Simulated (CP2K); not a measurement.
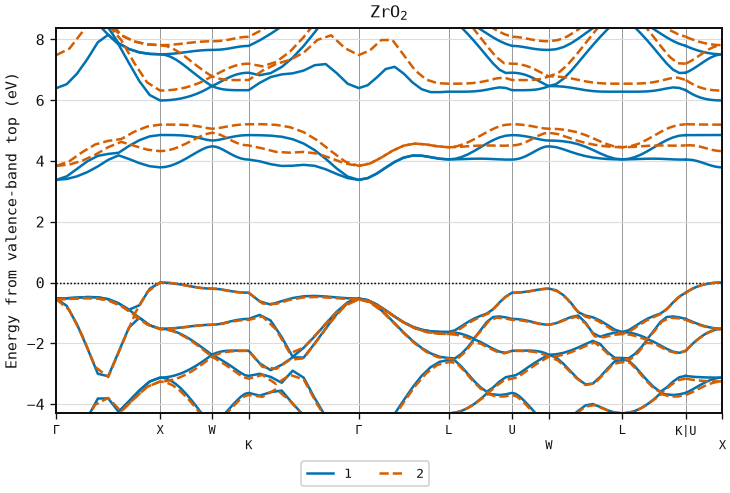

Band structures of fluorite-type ZrO₂, space group Fm-3m (No. 225), 3 atoms in the primitive cell (cubic a = 5.090 Å), by two methods on the same cell. Each is counted from its own valence-band top.

> Which curve is which? The methods: PBEsol, r2SCAN.

1 is PBEsol; 2 is r2SCAN. PBEsol gives a gap of 3.38 eV along the path and r2SCAN gives a gap of 3.84 eV along the path.

Settings. PBEsol: POTENTIAL_UZH Zr GTH-PBE-q12, O GTH-PBE-q6; TZVP-MOLOPT-PBE-GTH basis, no spin polarisation, no spin-orbit coupling, 9×9×9 k mesh, Fermi-Dirac smearing of 0.026 eV (CP2K 2026.2). r2SCAN: GTH_POTENTIALS Zr GTH-PBE-q12, O GTH-PBE-q6; DZVP-MOLOPT-SR-GTH basis, no spin polarisation, no spin-orbit coupling, 9×9×9 k mesh, Fermi-Dirac smearing of 0.05 eV (CP2K 2026.2).

Bands are joined in order of energy. The potentials were made for another functional. The basis of atomic orbitals isn't converged, which shifts gaps and empty levels. LDA, GGA and most meta-GGA functionals understate gaps. The usual form of ZrO2 is monoclinic (baddeleyite).

Wall time of the runs with 3 atoms in the input: PBEsol band structure, 75 s on 2 threads; r2SCAN band structure, 3.7 min on one thread. They ran on Arm Neoverse V2. The times give a sense of scale, and aren't a controlled comparison. The hosts were shared with other jobs, which can slow a run.
